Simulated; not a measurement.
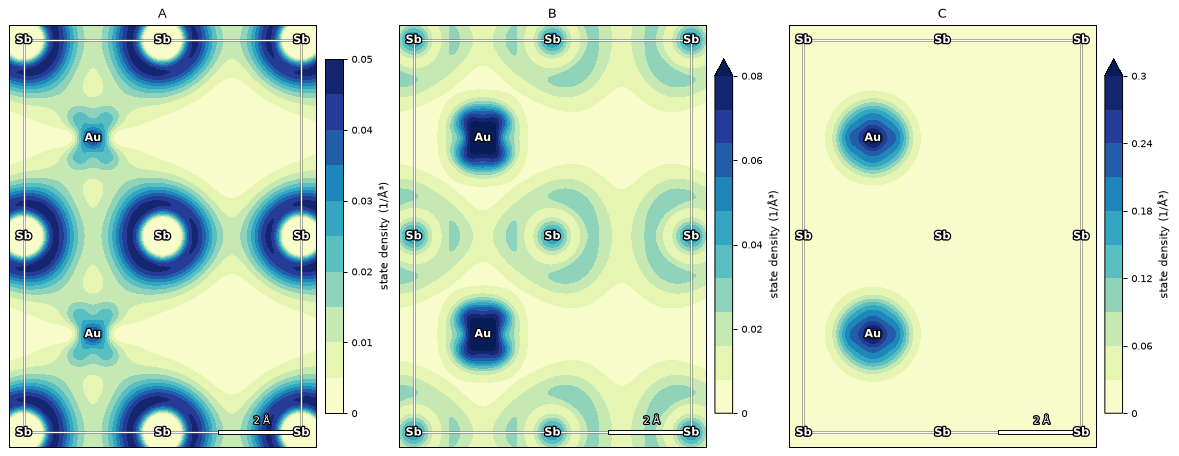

Sb$_{2}$Au: densities of the states in three energy windows, on the (110) plane of the conventional cell.

Space group Fm-3m; the calculation finds a residual pressure of about 9 GPa at this fixed cell. Spin-orbit coupling, left out here, splits and shifts the levels of such heavy elements, by tenths of an eV up to several eV.

These are results of DFT PBE, scalar-relativistic, plane waves, PAW, not measurements.

Core electrons are frozen (PAW), so the fields are smoothed inside the atomic spheres.

```xyz
12
Lattice="6.6560 0.0000 0.0000 0.0000 6.6560 0.0000 0.0000 0.0000 6.6560" Properties=species:S:1:pos:R:3 pbc="T T T"
Sb    1.6640    1.6640    1.6640
Sb    4.9920    4.9920    1.6640
Sb    4.9920    1.6640    4.9920
Sb    1.6640    4.9920    4.9920
Sb    4.9920    1.6640    1.6640
Sb    1.6640    4.9920    1.6640
Sb    1.6640    1.6640    4.9920
Sb    4.9920    4.9920    4.9920
Au    0.0000    0.0000    0.0000
Au    3.3280    3.3280    0.0000
Au    3.3280    0.0000    3.3280
Au    0.0000    3.3280    3.3280
```

Match the panels to the energy ranges (zero at the Fermi level): −13.1 to −8.7 eV, −8.7 to −4.3 eV and 0.0 to +1.2 eV.

Panel A: −13.1 to −8.7 eV, the lower third of the occupied valence band, mainly Sb 5s (70 %), Sb 5p (10 %) and Au 5d (10 %).
Panel B: 0.0 to +1.2 eV, the empty states just over the Fermi level, mainly Sb 5p (80 %) and Au 5d (10 %).
Panel C: −8.7 to −4.3 eV, the middle third of the occupied valence band, mainly Au 5d (70 %) and Sb 5p (20 %).
The characters are Löwdin shares on a minimal set of atomic orbitals.

Of two timed runs behind this (inputs of 3 atoms), the shorter took 10 s of wall time and the longer 31 s, on one thread of Arm Neoverse N1. Launch command: `dft run input.yaml --threads 1 --pin off --max-ram 2560MiB --backend cpu --events-out ev --progress --plain --runs-dir out`. The hosts were shared, and the program was a development build.
